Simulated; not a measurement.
System: InSe, space group R3m, 4 atoms in the primitive cell.

```
In Se
1.0
     2.00000    1.15470    8.44000
    -2.00000    1.15470    8.44000
     0.00000   -2.30940    8.44000
In Se
2 2
Cartesian
  0.0000 0.0000 22.4994
  0.0000 0.0000 0.0000
  0.0000 0.0000 4.3525
  0.0000 0.0000 9.7102
```

Computed with an electronic-structure code: PBEsol, all-electron LAPW, relativistic spinors, spin-orbit coupling, no magnetisation, 6×6×6 k mesh, Fermi-Dirac smearing of 0.05 eV.

What will the band structure look like? The path is Γ–L–B1.

The material is gapped. The gap along this path is 2.13 eV and indirect, from the valence-band top between Γ and L to the conduction-band bottom at L; the smallest direct gap is 2.63 eV, between Γ and L. Points of the k mesh that the path doesn't sample narrow it to 0.32 eV. At Γ the top valence band lies only 0.07 eV lower. The top valence band spans 0.7 eV and the lowest conduction band 1.0 eV. The direct gaps are 2.80 eV at L, 2.71 eV at Γ and 3.38 eV at B1.

LDA, GGA and most meta-GGA functionals understate gaps. In reduced coordinates of the cell that was run, L is (0.5, 0, 0) and B1 is (0.5, 0.179, −0.179).

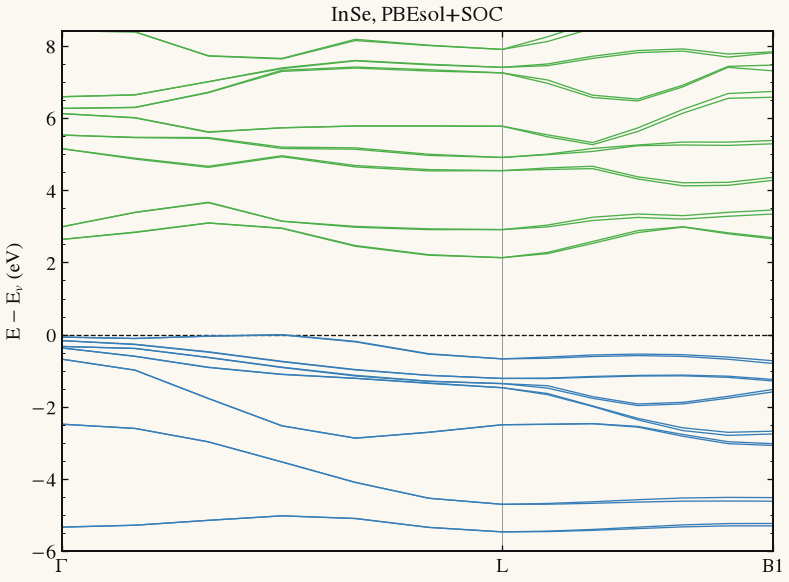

Band structure. Energies are counted from the top of the valence band.

Timing: the PBEsol band structure with spin-orbit coupling behind this (4 atoms in its input) took 1.8 min (wall time) on 2 threads of Intel Xeon 6975P-C (Granite Rapids), with a peak memory of 1.1 GiB. Launch command: `dft run input.yaml --threads 2 --pin off --max-ram 8192MiB --backend cpu --events-out ev --progress --plain --runs-dir out`. The host was shared, so the time is rough. The program was a development build.
